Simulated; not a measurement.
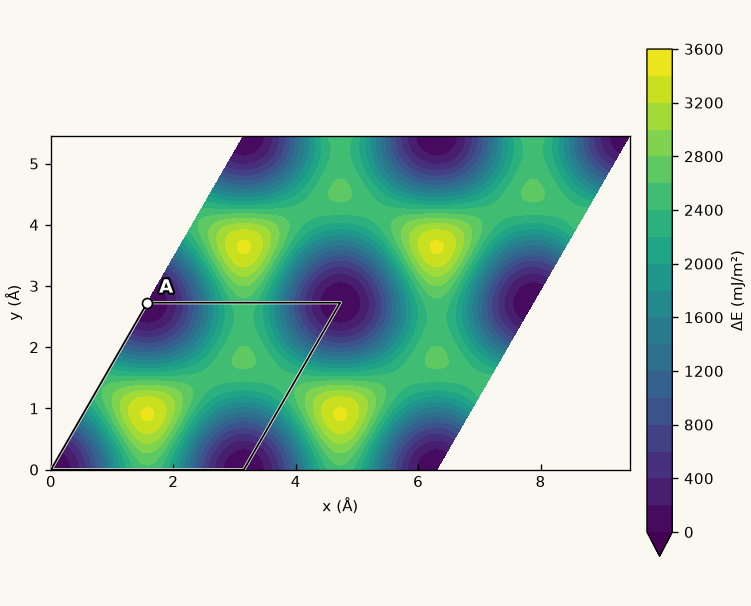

GaN (P6_3mc, No. 186; 8 atoms in the cell). Gamma surface: rigid slide across a plane, one fault a cell; the plane is (0 0 1) of the conventional cell, and the faces at the cut hold Ga and N. Places are given modulo a cell vector. The map is drawn in real space over the plane of the slide. Nothing is relaxed (rigid halves, spacing across the cut fixed). Grid: 6 × 6 points; 10 points were computed and 26 follow by symmetry. All energies are given in mJ/m² relative to the lowest grid point. These are results of an electronic-structure code, DFT LDA, scalar-relativistic, plane waves, PAW, not measurements. Settings: cutoff 520 eV, k-mesh 10×10×3 in the order of the run's cell vectors, gaussian smearing 0.05 eV, no spin polarisation.

In the figure: filled contours, the outline of one cell of the 2 × 2 shown, the point A. Between grid points the surface is interpolated.

What is the easiest way out of the well at A, and how high is the barrier?

The easiest path leads from the well at (0/6, 0/6) of the cell vectors to its copy one period on. Its highest point lies about 2500 mJ/m² above the bottom of the first well on the interpolated surface, at about (0.55, 0.90) of the cell vectors. The start is the relaxed structure and all else is held, so a fully relaxed path at this level can only be lower.

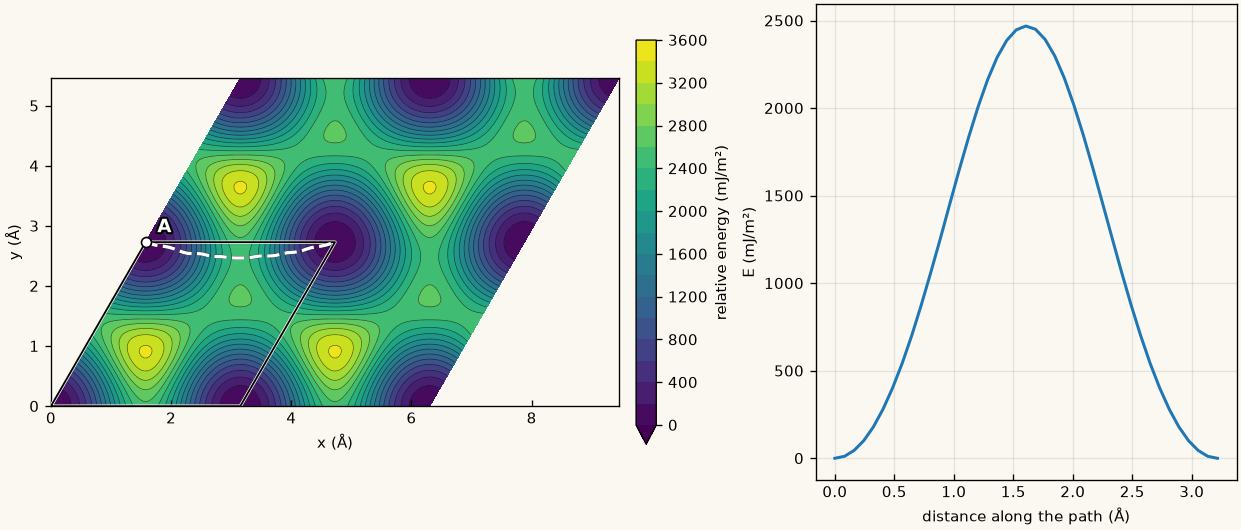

Drawn: filled contours, a line along the lowest path, the outline of one cell of the 2 × 2 shown, the energy along the path at the right. Between grid points the surface is interpolated.

PAW datasets: the set soft_1.

A run of the calculation behind this (8 atoms in its input) took 10 min of wall time on 2 threads of Arm Neoverse N1. Launch command: `dft run input.yaml --threads 2 --pin off --max-ram 4096MiB --backend cpu --events-out ev --progress --plain --runs-dir out`. The host was shared, and the program was a development build.
